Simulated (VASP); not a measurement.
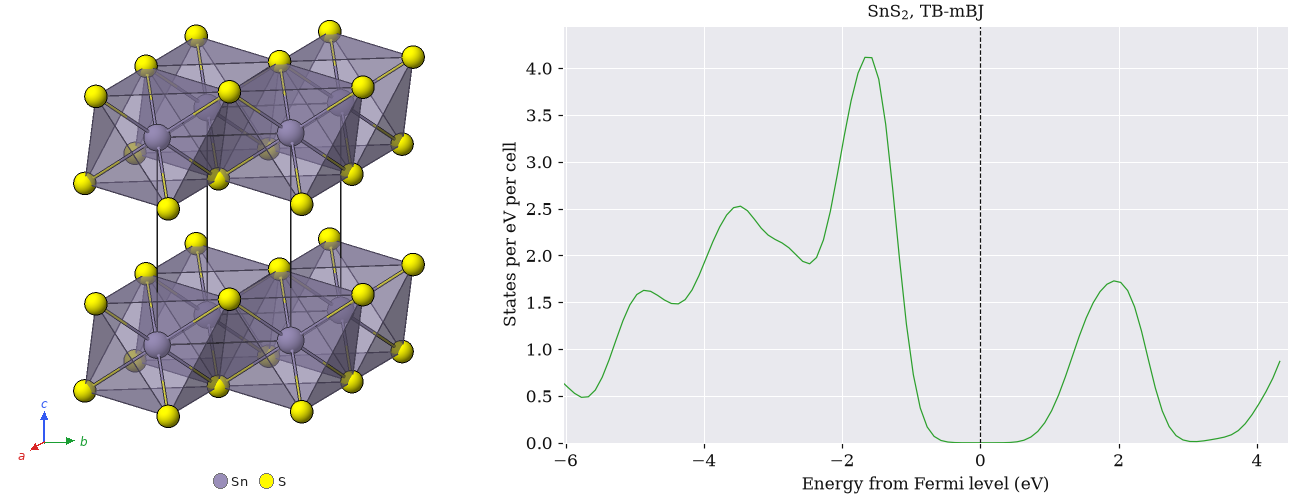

Density of states, beside the structure. Energies are counted from the Fermi level, put mid-gap where there is a gap. The DOS curve is built from the levels of the k mesh with Gaussians 0.55 eV wide, which also blur the band edges; ripples of that width can come from the mesh.

The material is CdI2-type SnS$_{2}$, space group P-3m1 (No. 164), 3 atoms in the cell; a = 3.667 Å, c = 5.811 Å (hexagonal axes).

VASP; TB-mBJ, VASP PAW PBE potentials, release 64 (Sn_d, S), no spin polarisation, no spin-orbit coupling, 9×9×5 k mesh, 520 eV cutoff.

Question: Is there a gap at the Fermi level, and how wide?

Answer: There is a gap; over the k points computed it is 2.06 eV (indirect; the smallest direct gap on the k mesh is 2.55 eV).

Question: Where is the tallest peak of the filled states in the window?

Answer: Within the window shown, the tallest peak of the filled states lies 0.6 eV under the valence-band top, at about 4.1 states per eV and cell.

The PAW data sets were made with another functional. Spin-orbit coupling is left out, which matters for Sn. This is a model potential built to give gaps, with no total energy. The cell was derived from a database entry in an earlier step, so it needn't be the measured one.

The TB-mBJ band structure behind this (3 atoms in its input) took 2.5 min of wall time on 2 MPI ranks of Intel Xeon 6975P-C (Granite Rapids). Command: `mpirun -np 2 vasp_std > vasp.out`. The host was shared with other jobs.
